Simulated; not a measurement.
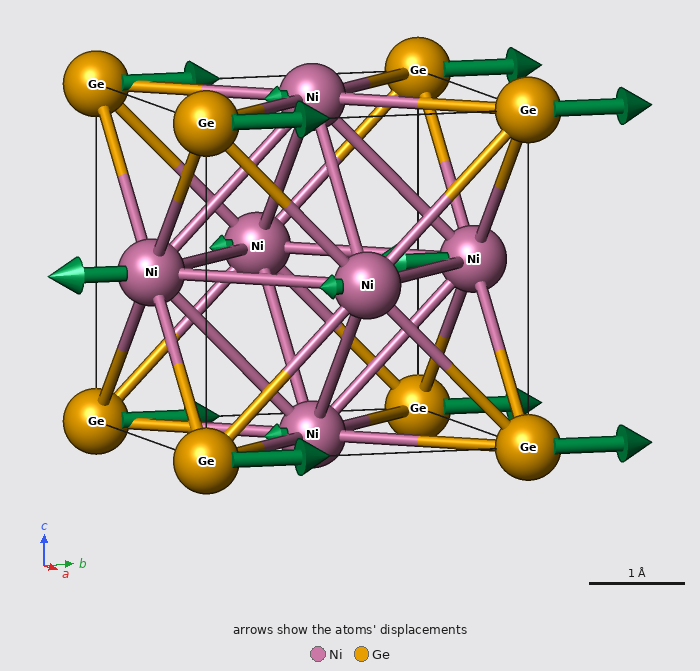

Phonons of a crystal of Ni3Ge, space group Pm-3m (No. 221), at the zone centre. The optical levels lie at 161 (×3), 180 (×3), 278 (×3) cm⁻¹. One mode is drawn. The green arrows give the relative displacements of the atoms. A ball-and-stick model of the cell of the calculation, seen slightly off an axis.

Method: DFT PBE, scalar-relativistic, plane waves, PAW. (plane-wave cutoff 420 eV; k-point mesh 14 × 14 × 14; occupations fermi dirac; smearing width 0.15 eV; no spin polarisation)

The frequencies depend somewhat on the k-mesh and the smearing.

Which of these frequencies is the drawn mode's?

The level at 161 cm⁻¹. This is the T₁u mode (triply degenerate; one member of the set is drawn), the lowest optical level, infrared-active by symmetry. All motion is along b; the kinetic energy is shared as Ge 63 %, Ni 37 %. The crystal is a metal, so free carriers screen the infrared response.

Limits of the set-up: an element that often carries a moment was run without spin polarisation.

The PBE phonon run behind this took 9.4 min of wall time on one thread of Arm Neoverse V2, with a peak memory of 2.3 GiB. The command was `dft run input.yaml --threads 1 --pin off --max-ram 2560MiB --backend cpu --events-out ev --progress --plain --runs-dir out`. The host was shared with other jobs. The program was a development build.
